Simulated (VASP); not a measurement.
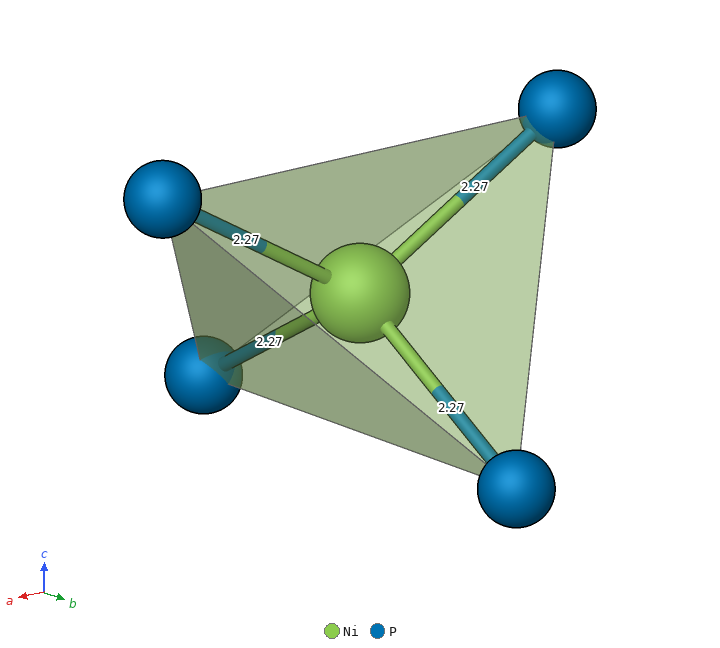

Coordination of Ni in BaNi2P2 (I4/mmm); bond lengths in Å. The shape measure S (0 to 100) is the computed least-squares distance from an ideal polyhedron; S = 0 means ideal. Source: coordinates from a relaxation with VASP 6.6.1, VASP Kohn-Sham DFT of a periodic cell, BLYP with D3, VASP PAW PBE potentials, recommended.

Q: Name the coordination polyhedron and say how regular it is.

A: NiP4: a slightly distorted tetrahedron (coordination number 4, S = 0.85; next best see-saw, S = 6.8).

Q: Does the central atom sit at the centroid of its ligands?

A: Yes, to within 0.01 Å; the site symmetry is -4m2.

Q: Estimate τ4 from the two largest angles.

A: The largest angles are 120.1° and 120.1°, so τ4 = 0.85 (1 for a tetrahedron, 0 for a square plane).

The BLYP+D3 cell relaxation behind this (5 atoms in its input) took 44 min on one MPI rank of AMD EPYC 9R14 (Zen 4). Launch command: `mpirun -np 1 vasp_std > vasp.out`. The host was shared with other jobs.
